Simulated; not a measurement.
The structure in question:

```
Ge
1.0
     3.96048    0.00000    0.00000
    -1.98024    3.42988    0.00000
     0.00000    0.00000    9.99513
Ge
6
Direct
  0.66667 0.33333 0.20833
  0.00000 0.00000 0.12500
  0.33333 0.66667 0.54167
  0.66667 0.33333 0.45833
  0.00000 0.00000 0.87500
  0.33333 0.66667 0.79167
```

What would you see if this were drawn?

Answer. The element is germanium. Space group: R-3m (No. 166). Lattice: rhombohedral (trigonal R). The cell holds six atoms. The neighbours of Ge are four Ge in a tetrahedral arrangement at 2.43 to 2.50 Å. The bonds build a three-dimensional framework.

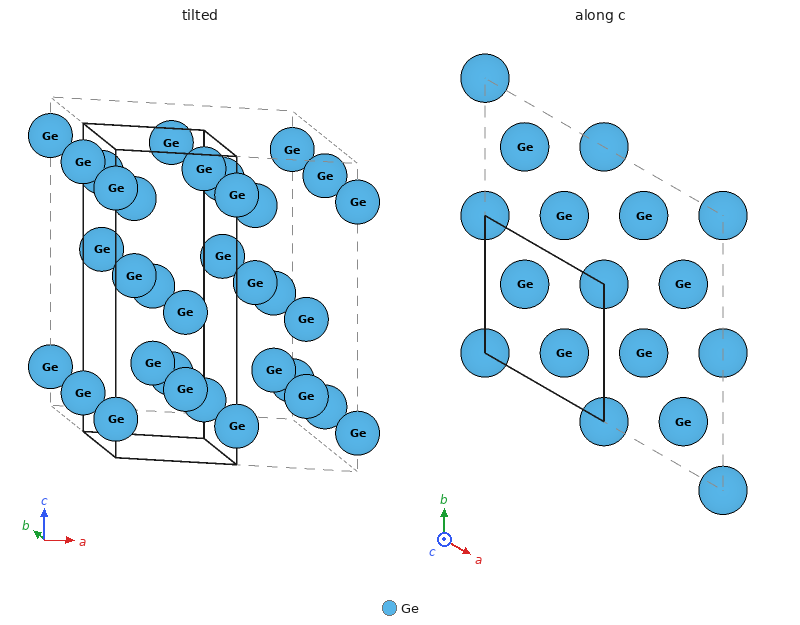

Spheres-only representation of a periodic structure, projected slightly off an axis and along the c axis. The picture spans 2×2×1 cells, one conventional unit cell being drawn with solid lines.

The starting point was a measured structure from the Crystallography Open Database. The cell was then strained or its atoms displaced on purpose. It was run through an electronic-structure code as a DFT input.

The run behind this (2 atoms in its input) took 6.3 s of wall time on one thread of Arm Neoverse V1, with a peak memory of 0.36 GiB. Command: `dft run input.yaml --threads 1 --pin off --max-ram 3072MiB --backend cpu --events-out ev --progress --plain --runs-dir out`. The host was shared, so the time is rough. The program was a development build.
